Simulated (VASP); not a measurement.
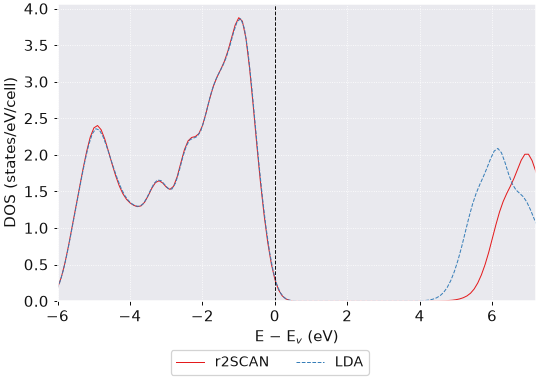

Total densities of states of wurtzite AlN, space group P6_3mc (No. 186), 4 atoms in the cell (a = 3.113 Å, c = 4.982 Å (hexagonal axes)), by two methods on the same cell. The DOS curves are built from the levels of the k mesh with Gaussians 0.55 eV wide, which also blur the band edges; ripples of that width can come from the mesh. Each is counted from its own valence-band top.

Question: How do the methods compare?

Answer: r2SCAN gives a gap of 4.87 eV and LDA gives a gap of 4.21 eV.

Settings. r2SCAN: VASP PAW PBE potentials, release 64 (Al, N), no spin polarisation, no spin-orbit coupling, 12×12×6 k mesh, 520 eV cutoff, Gaussian smearing of 0.03 eV (VASP). LDA: VASP PAW LDA potentials, release 64 (Al, N), no spin polarisation, no spin-orbit coupling, 12×12×6 k mesh, 520 eV cutoff, Gaussian smearing of 0.03 eV (VASP).

Gaps are the smallest over all k points computed. The cell is at −1 GPa in r2SCAN and −4 GPa in LDA. LDA, GGA and most meta-GGA functionals understate gaps. r2SCAN: the PAW data sets were made with another functional.

Wall times with 4 atoms in the input: LDA band structure, 64 s; r2SCAN band structure, 5.6 min. They ran on 2 MPI ranks of AMD EPYC 7R13 (Zen 3). Launch command: `mpirun -np 2 vasp_std > vasp.out`. This isn't a like-for-like benchmark. The hosts were shared with other jobs.
